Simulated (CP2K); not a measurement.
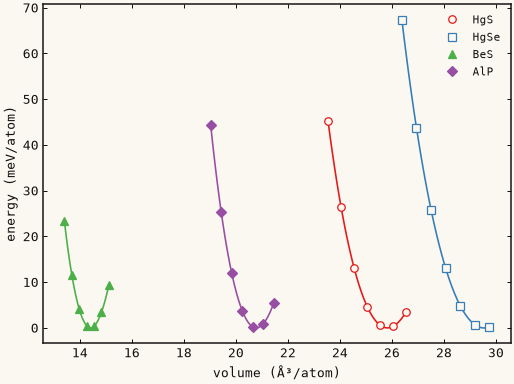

The figure shows the energy against volume, with one curve for each compound, for AlP, BeS, HgS and HgSe (all in space group F-43m (No. 216)).

Computed with CP2K 2026.2: DFT in Gaussian orbitals with a plane-wave density, no spin polarisation; energies at scaled volumes of the given cell, shape and fractions fixed, counted from the fit's minimum, third-order Birch-Murnaghan fit. Level: PBEsol.

```json
{"setting": "occupations", "value": "Fermi–Dirac"}
{"setting": "smearing width", "value": "0.05 eV"}
{"setting": "potentials", "value": "GTH PBE with UZH TZVP basis"}
```

Settings that differ: HgS: density cutoff 6120 eV, k mesh 8×8×8; HgSe: density cutoff 6120 eV, k mesh 8×8×8; BeS: density cutoff 11600 eV, k mesh 9×9×9; AlP: density cutoff 6120 eV, k mesh 8×8×8.

Tabulate the plotted points.

HgS:
| volume (Å³/atom) | energy (meV/atom) |
| --- | --- |
| 23.54 | 45.18 |
| 24.05 | 26.41 |
| 24.55 | 13.11 |
| 25.05 | 4.67 |
| 25.55 | 0.58 |
| 26.05 | 0.35 |
| 26.55 | 3.56 |

HgSe:
| volume (Å³/atom) | energy (meV/atom) |
| --- | --- |
| 26.38 | 67.33 |
| 26.94 | 43.70 |
| 27.51 | 25.82 |
| 28.07 | 13.05 |
| 28.63 | 4.85 |
| 29.19 | 0.71 |
| 29.75 | 0.21 |

BeS:
| volume (Å³/atom) | energy (meV/atom) |
| --- | --- |
| 13.40 | 23.39 |
| 13.69 | 11.64 |
| 13.98 | 4.13 |
| 14.26 | 0.49 |
| 14.55 | 0.35 |
| 14.83 | 3.41 |
| 15.12 | 9.37 |

AlP:
| volume (Å³/atom) | energy (meV/atom) |
| --- | --- |
| 19.03 | 44.37 |
| 19.44 | 25.30 |
| 19.84 | 11.94 |
| 20.25 | 3.73 |
| 20.65 | 0.21 |
| 21.06 | 0.93 |
| 21.46 | 5.50 |

Limits of the calculation: spin-orbit coupling left out, heavy elements (HgS, HgSe).

Cost: 4 timed runs behind this (PBEsol equation of state; inputs of 2 atoms) needed 86 s to 3.7 min of wall time each, on one thread of various Arm Neoverse and Intel Xeon processors. The hosts were shared, so the times are rough.
